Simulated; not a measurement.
## Single-point calculation of GaN (part 2 of 2)

The same run, continued: GaN (slab, 24 atoms in the cell); DFT PBE+D3(BJ), scalar-relativistic, plane waves, PAW, no spin polarisation; cutoff 420 eV, 3×3×1 k-mesh, Gaussian smearing of 0.05 eV. The structure derives from an entry of the Crystallography Open Database. It belongs to a series of runs on one base structure; here: the slab at its places in the relaxed adsorbed structure.

Log, continued
```
  k-point 1: bands = ["-16.1706", "-15.9470", "-15.8131", "-15.7270", "-15.6848", "-15.4963", "-15.4855", "-15.3151", "-15.2758", "-15.1759", "-14.7012", "-14.6545", "-14.3926", "-14.3597", "-14.3570", "-14.3526", "-14.3443", "-14.3264", "-14.3206", "-14.2868", "-14.2438", "-14.2129", "-14.2030", "-14.2000", "-14.1979", "-14.1795", "-14.0257", "-14.0123", "-14.0062", "-13.9982", "-13.9821", "-13.9578", "-13.9553", "-13.9173", "-13.9146", "-13.8569", "-13.8412", "-13.8286", "-13.8171", "-13.8127", "-13.8113", "-13.8076", "-13.7625", "-13.7343", "-13.7180", "-13.6989", "-13.5781", "-13.5584", "-13.4760", "-13.4466", "-13.4435", "-13.3860", "-13.3608", "-13.3584", "-13.2878", "-13.2804", "-13.2710", "-13.2672", "-13.2315", "-13.1896", "-13.1453", "-13.1401", "-12.9623", "-12.6309", "-12.5606", "-12.4937", "-12.2883", "-12.1044", "-12.0961", "-11.8636", "-11.6379", "-11.3743", "-6.9507", "-6.8928", "-6.6901", "-6.5917", "-6.5608", "-6.1895", "-5.8444", "-5.7660", "-5.6571", "-5.3331", "-3.8864", "-3.6908", "-3.5129", "-3.3598", "-3.2051", "-3.1881", "-3.1553", "-2.7521", "-2.7283", "-2.5973", "-2.4856", "-2.3123", "-2.2969", "-2.0894", "-1.9730", "-1.8995", "-1.7645", "-1.6951", "-1.5440", "-1.4494", "-0.8362", "-0.8280", "-0.7527", "-0.3457", "-0.2818", "-0.2680", "1.4056", "1.7965", "2.4498", "2.7676", "3.7455", "4.1116", "4.2545", "4.4152", "4.4479", "4.6213", "4.9673", "5.1379", "5.2693", "5.2872", "5.7556", "5.8303", "5.8861", "5.9078", "6.4636", "6.8550", "6.9300", "7.0045", "7.1190", "7.1466"]
  k-point 2: bands = ["-16.2133", "-15.9599", "-15.9464", "-15.8210", "-15.6578", "-15.5526", "-15.4224", "-15.3687", "-15.2690", "-15.2188", "-14.7430", "-14.7048", "-14.4093", "-14.3861", "-14.3830", "-14.3797", "-14.3060", "-14.2830", "-14.2789", "-14.2599", "-14.2487", "-14.2406", "-14.2238", "-14.2235", "-14.1569", "-14.1096", "-14.0608", "-14.0390", "-14.0369", "-13.9844", "-13.9589", "-13.9390", "-13.9315", "-13.9116", "-13.9013", "-13.8678", "-13.8562", "-13.8410", "-13.8229", "-13.7917", "-13.7904", "-13.7766", "-13.7707", "-13.7480", "-13.7427", "-13.7034", "-13.6958", "-13.5957", "-13.5670", "-13.4860", "-13.4505", "-13.4268", "-13.3512", "-13.3416", "-13.3167", "-13.3004", "-13.2907", "-13.2306", "-13.2144", "-13.1974", "-13.1761", "-13.1596", "-13.1338", "-12.8500", "-12.4872", "-12.1214", "-12.0826", "-11.8231", "-11.6720", "-11.5344", "-11.3854", "-11.3393", "-7.0034", "-6.4280", "-6.2682", "-6.2470", "-6.2154", "-5.9716", "-5.4970", "-5.2954", "-5.0153", "-4.8514", "-4.7278", "-4.7114", "-4.2520", "-4.2150", "-4.0491", "-3.8241", "-3.6215", "-3.4245", "-3.2768", "-3.0950", "-2.9286", "-2.6689", "-2.3459", "-2.1615", "-2.1164", "-2.0041", "-1.7799", "-1.6375", "-1.4305", "-1.3849", "-1.0249", "-0.9770", "-0.7732", "-0.6692", "-0.4189", "-0.2524", "1.3064", "1.7347", "2.2934", "2.8847", "3.9539", "4.4749", "4.9945", "5.0208", "5.1769", "5.3313", "5.5106", "5.5310", "5.8602", "5.8748", "5.9708", "6.1545", "6.2142", "6.3192", "6.3929", "6.4373", "6.6627", "6.8704", "6.8821", "7.0986"]
  k-point 4: bands = ["-16.0603", "-15.8798", "-15.8748", "-15.7649", "-15.6276", "-15.5324", "-15.4340", "-15.3487", "-15.2465", "-15.1955", "-14.6840", "-14.6618", "-14.4095", "-14.3836", "-14.3833", "-14.3774", "-14.3163", "-14.2895", "-14.2782", "-14.2641", "-14.2526", "-14.2390", "-14.2291", "-14.2241", "-14.1505", "-14.1064", "-14.0495", "-14.0334", "-14.0239", "-13.9950", "-13.9550", "-13.9481", "-13.9350", "-13.9040", "-13.8869", "-13.8847", "-13.8603", "-13.8458", "-13.8313", "-13.8051", "-13.7999", "-13.7736", "-13.7670", "-13.7537", "-13.7357", "-13.6612", "-13.6268", "-13.5490", "-13.5217", "-13.4717", "-13.4496", "-13.4103", "-13.3452", "-13.3387", "-13.3104", "-13.3005", "-13.2947", "-13.2153", "-13.1924", "-13.1745", "-13.1653", "-13.0991", "-13.0693", "-12.7983", "-12.7289", "-12.5054", "-12.3503", "-12.2133", "-12.0988", "-11.7263", "-11.7190", "-11.4875", "-6.5616", "-6.4170", "-6.3955", "-6.1737", "-5.9020", "-5.8307", "-5.6793", "-5.5811", "-5.3944", "-4.9435", "-4.4861", "-4.2786", "-3.6859", "-3.6203", "-3.5612", "-3.5205", "-3.1986", "-3.0269", "-2.9442", "-2.7971", "-2.7304", "-2.7173", "-2.4310", "-2.3438", "-2.0218", "-1.8735", "-1.8007", "-1.6498", "-1.6358", "-1.5556", "-1.4139", "-1.0903", "-0.7599", "-0.6415", "-0.2857", "-0.2838", "1.5634", "1.7345", "2.7153", "2.8964", "4.1846", "4.2391", "4.7502", "4.8340", "5.0376", "5.3457", "5.3787", "5.6131", "5.6525", "5.9552", "6.0982", "6.2446", "6.3006", "6.4160", "6.6482", "6.6506", "6.8721", "6.8922", "7.0085", "7.1688"]
```

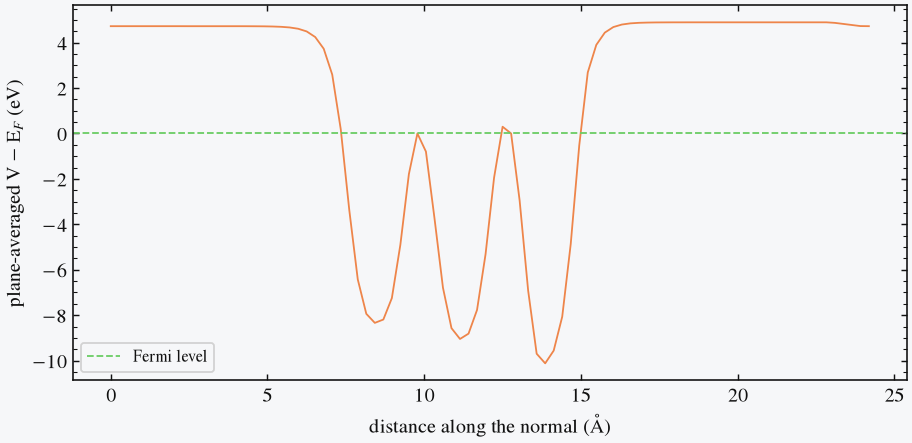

Fig. 1: Plane average of the electrostatic potential energy of an electron across the cell, from the Fermi level. The vacuum level lies 4.89 eV above the Fermi level on the upper side and 4.72 eV on the lower.

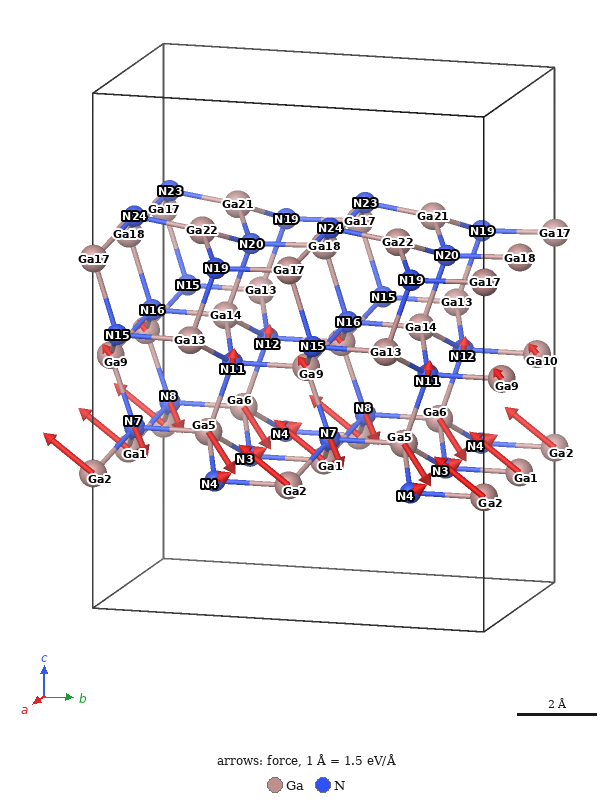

Fig. 2: Forces on the atoms as red arrows (ball-and-stick view of the 1 × 2 repeat of the cell, with the vacuum cut short, seen slightly off an axis; atoms are numbered from 1 in the order of the input); the smallest are left out. The largest act on Ga1, Ga2 (2.49 eV/Å); Ga5, Ga6 (1.95 eV/Å); N8 (1.30 eV/Å); N7 (1.29 eV/Å), among others. The geometry is not a stationary point of this energy.

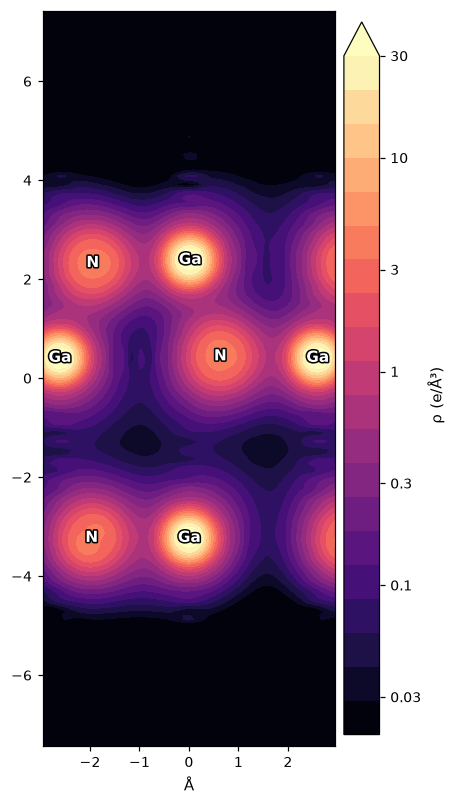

Fig. 3: Valence pseudo-density on the (100) plane of the calculation cell, a cut from vacuum to vacuum. Atoms in the plane: Ga and N. Ga–N (1.96 Å): the density is about 0.74 e/Å³ at the midpoint. Ga–N (2.03 Å): ρ at the midpoint is about 0.63 e/Å³. The density dies away to nearly zero in the vacuum. The plotted fields are those of the smooth pseudo-waves, so they aren't physical inside the PAW spheres.

This output came from the following input.

Input
```yaml
crystal:
  lattice:
    - [6.3931260417, 0.0, 0.0]
    - [0.0, 5.2085710379, 0.0]
    - [0.0, 0.0, 24.459377822]
  atoms:
    - { symbol: Ga, position: [0.5, 0.000811033, 0.3270729148] }
    - { symbol: Ga, position: [0.0, 0.000811033, 0.3270729148] }
    - { symbol: "N", position: [0.5, 0.624188967, 0.3270729148] }
    - { symbol: "N", position: [0.0, 0.624188967, 0.3270729148] }
    - { symbol: Ga, position: [0.75, 0.500811033, 0.364799478] }
    - { symbol: Ga, position: [0.25, 0.500811033, 0.364799478] }
    - { symbol: "N", position: [0.75, 0.124188967, 0.364799478] }
    - { symbol: "N", position: [0.25, 0.124188967, 0.364799478] }
    - { symbol: Ga, position: [0.75, 0.000811033, 0.4402526041] }
    - { symbol: Ga, position: [0.25, 0.000811033, 0.4402526041] }
    - { symbol: "N", position: [0.75, 0.624188967, 0.4402526041] }
    - { symbol: "N", position: [0.25, 0.624188967, 0.4402526041] }
    - { symbol: Ga, position: [0.0001617072, 0.4988470627, 0.4758050143] }
    - { symbol: Ga, position: [0.4998231232, 0.498851709, 0.4758092501] }
    - { symbol: "N", position: [0.0001130609, 0.1231793994, 0.477000115] }
    - { symbol: "N", position: [0.4998637022, 0.1231681593, 0.4770073798] }
    - { symbol: Ga, position: [0.0001261549, 0.0040498086, 0.5566731927] }
    - { symbol: Ga, position: [0.4997279482, 0.0040268529, 0.5566767232] }
    - { symbol: "N", position: [0.0004235042, 0.6282793502, 0.5541181765] }
    - { symbol: "N", position: [0.4994938275, 0.6282600213, 0.5541126857] }
    - { symbol: Ga, position: [0.2499514155, 0.4703478235, 0.5808254263] }
    - { symbol: Ga, position: [0.749967777, 0.4694113553, 0.5794812962] }
    - { symbol: "N", position: [0.2499106604, 0.1216936862, 0.5908538216] }
    - { symbol: "N", position: [0.7499272157, 0.1223694112, 0.5902584545] }
basis:
  ecutwfc: 420
kpoints:
  mp_grid: { grid: [3, 3, 1] }
hamiltonian:
  xc: pbe
  dispersion: d3bj
scf:
  occupations: { method: gaussian, width: 0.05 }
output:
  forces: true
  eigenvalues: true
  write_density: true
  volumetric_format: npy
efield:
  axis: 3
  dipole_correction: true
  ramp_width: 0.04
```

Launch command:
```bash
dft run input.yaml --threads 4 --pin off --max-ram 10240MiB --backend cpu --events-out ev --progress --plain --runs-dir out
```

Key numbers

```csv
quantity,value
outcome,converged
electrons treated,216
free energy,−50011.9287 eV
"vacuum level above the Fermi level, top face",4.89 eV
"vacuum level above the Fermi level, bottom face",4.72 eV
Fermi energy,0.312 eV
gap on the k-point mesh,0.69 eV
vacuum level above the Fermi level (upper face),4.89 eV
largest force (length of the vector),2.494 eV/Å
hardware,"4 threads of Intel Xeon @ 2.50GHz (Skylake/Cascade Lake), 192 GiB of memory available, shared host"
wall time,32 s (CPU time 2 min)
peak memory,2.3 GiB
```
